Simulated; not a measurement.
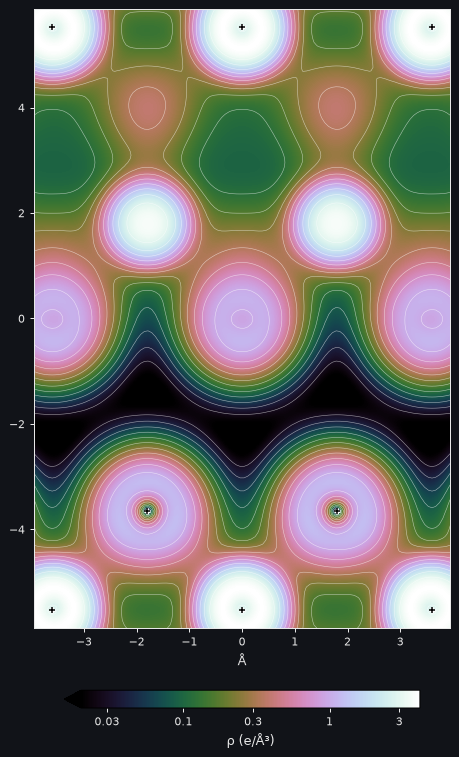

The valence pseudo-density on a plane through atoms (crosses mark nuclei in the plane).

Method: DFT PBEsol, scalar-relativistic, plane waves, PAW.

Candidates:
A. InSb, a = 4.60 Å, b = 4.60 Å, c = 7.57 Å, α = 90.00°, β = 90.00°, γ = 119.99°. Space group P6₃mc; a cell that goes back to a database of computed crystals (as listed there, or changed since), not necessarily the ambient phase.
B. ZrS₃, a = 5.08 Å, b = 3.60 Å, c = 9.11 Å, α = 90.00°, β = 98.22°, γ = 90.00°. Space group P2₁/m; a cell that goes back to a database of computed crystals (as listed there, or changed since), not necessarily the ambient phase.

Which candidate gave the map?

Answer. Candidate B: ZrS₃ on the (101) plane of the conventional cell, which holds Zr and S. Zr–S (2.59 Å): the density is about 0.41 e/Å³ at the midpoint.

Timing: of two timed runs behind this (inputs of 4 to 8 atoms), the shorter took 52 s of wall time and the longer 72 s, on 2 to 4 threads of Arm Neoverse V2 or Intel Xeon Platinum 8259CL (Skylake/Cascade Lake). The hosts were shared with other jobs. The program was a development build.
